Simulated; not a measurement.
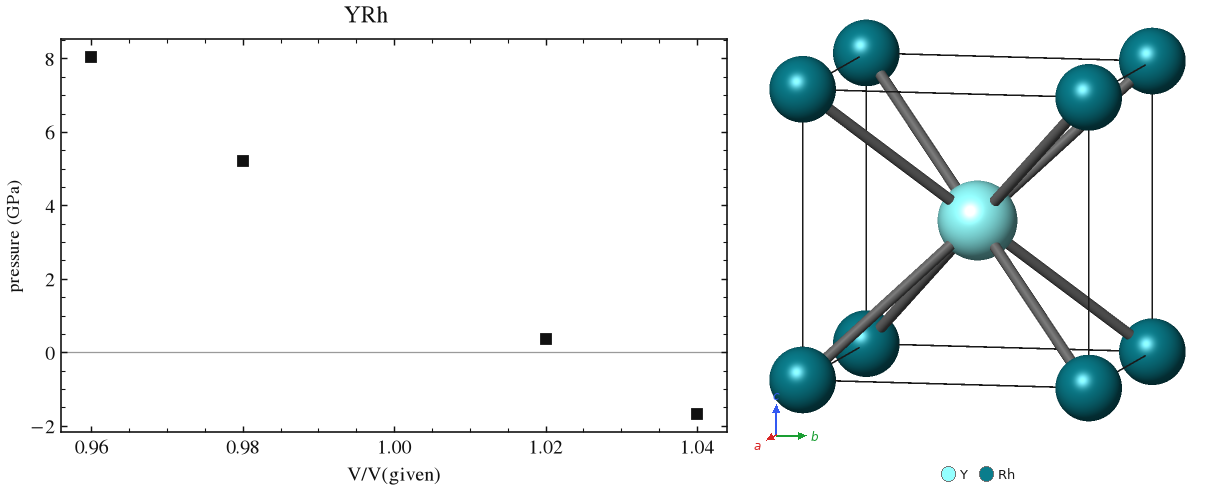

The figure shows the pressure against V/V(given) for YRh, space group Pm-3m (No. 221). The conventional cell is drawn beside the plot.

Cell as given: a = 3.407 Å, b = 3.407 Å, c = 3.407 Å, α = 90.00°, β = 90.00°, γ = 90.00°; 2 atoms.

How it was computed, with an electronic-structure code: periodic Kohn-Sham DFT of a crystal at fixed atoms, scaled to the stated factor times the given cell; pressure positive in compression. Level: PBE.

| setting | value |
| --- | --- |
| method | frozen-core PAW |
| relativity | scalar |
| k mesh | 11×11×11 |
| occupations | Fermi–Dirac |
| smearing width | 0.05 eV |
| wave cutoff | 420 eV |
| PAW set | soft_2 |

V(given) is 19.77 Å³/atom.

The point at V/V(given) 1.00 is left out of the plot. What does the calculation give there?

```json
{"V/V(given)": "1.00", "pressure (GPa)": "2.666"}
```

Cost: 5 timed runs behind this (inputs of 2 atoms) took 3.1 to 10 s of wall time each (median 3.6 s), on one thread of Arm Neoverse V2. The hosts were shared, so the times are rough. The program was a development build.
